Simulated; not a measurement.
```xyz
5
Lattice="4.4929 0.0000 0.0000 0.0000 4.4929 0.0000 0.0000 0.0000 4.4929" Properties=species:S:1:pos:R:3 pbc="T T T"
Rb    0.0000    0.0000    0.0000
Cd    2.2464    2.2464    2.2464
F     0.0000    2.2464    2.2464
F     2.2464    0.0000    2.2464
F     2.2464    2.2464    0.0000
```

Space group Pm-3m; a cell that goes back to a database of computed crystals (as listed there, or changed since), not necessarily the ambient phase; computed pressure about −6 GPa in this cell.

All numbers below come from DFT LDA, scalar-relativistic, plane waves, PAW.

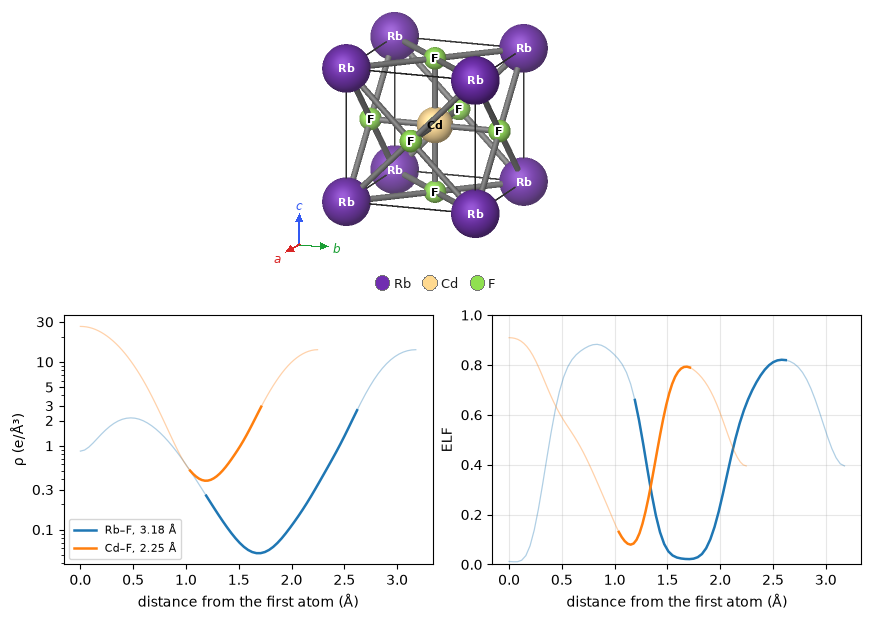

RbCdF$_{3}$. Valence electron density and electron localisation function along straight lines between neighbouring atoms. Thin, pale parts lie inside the atomic spheres. The structure is drawn too.

In a PAW calculation such maps are meaningful between the atoms, not at the nuclei.

Question: Compare the contacts.

Answer: Rb–F (3.18 Å): ρ is about 0.06 e/Å³ halfway; the ELF is about 0 at the midpoint; a largely ionic contact.
Cd–F (2.25 Å): ρ is about 0.41 e/Å³ halfway; the ELF is about 0.10 at the midpoint (no localised pair shows between them).

The LDA single point behind this (5 atoms in its input) took 39 s of wall time on one thread of Arm Neoverse V1. Command: `dft run input.yaml --threads 1 --pin off --max-ram 2560MiB --backend cpu --events-out ev --progress --plain --runs-dir out`. The host was shared with other jobs. The program was a development build.
